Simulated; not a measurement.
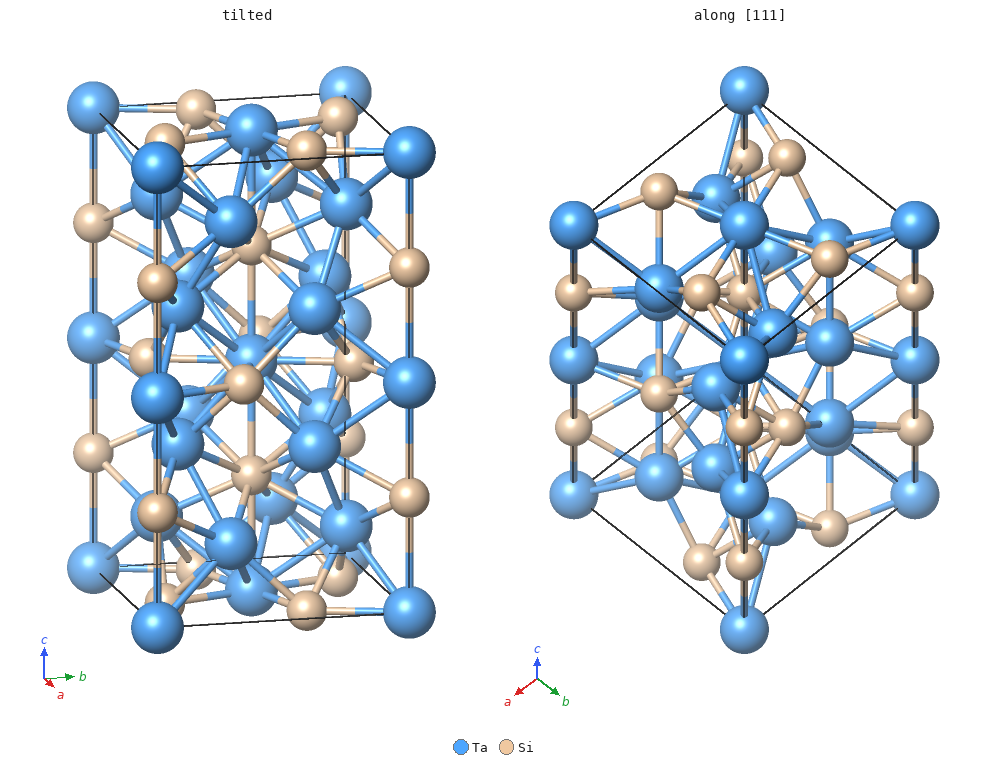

Ball-and-stick representation of a periodic structure, projected slightly off an axis and along [111]. Atoms at the boundary of the conventional unit cell (the box) are drawn once for each face, edge or corner they touch. Cell: a = 6.517 Å, b = 6.517 Å, c = 11.873 Å, α = 90.00°, β = 90.00°, γ = 90.00°.

What is this?

The stoichiometry is Ta5Si3. It is body-centred tetragonal, space group I4/mcm (No. 140). It has 32 atoms to the cell (20 Ta, 12 Si). Coordination numbers (contacts within bonding distance): Ta 9 to 14 (mean 10.0) and Si 9 to 10 (mean 9.3). Not all metal-metal contacts are counted.

The model was built from a structure as deposited in the Crystallography Open Database. Earlier steps of the study may have refined or changed the cell and positions. It went into a calculation with the program.

At this level of theory the cell isn't at rest (force components up to 0.7 eV/Å), so its distances can differ from those at equilibrium, the more so the softer the solid.

Cost: the PBE single point behind this (16 atoms in its input) took 12 s of wall time on one thread of Intel Xeon 6975P-C (Granite Rapids), with a peak memory of 0.69 GiB. The host was shared, and the program was a development build.
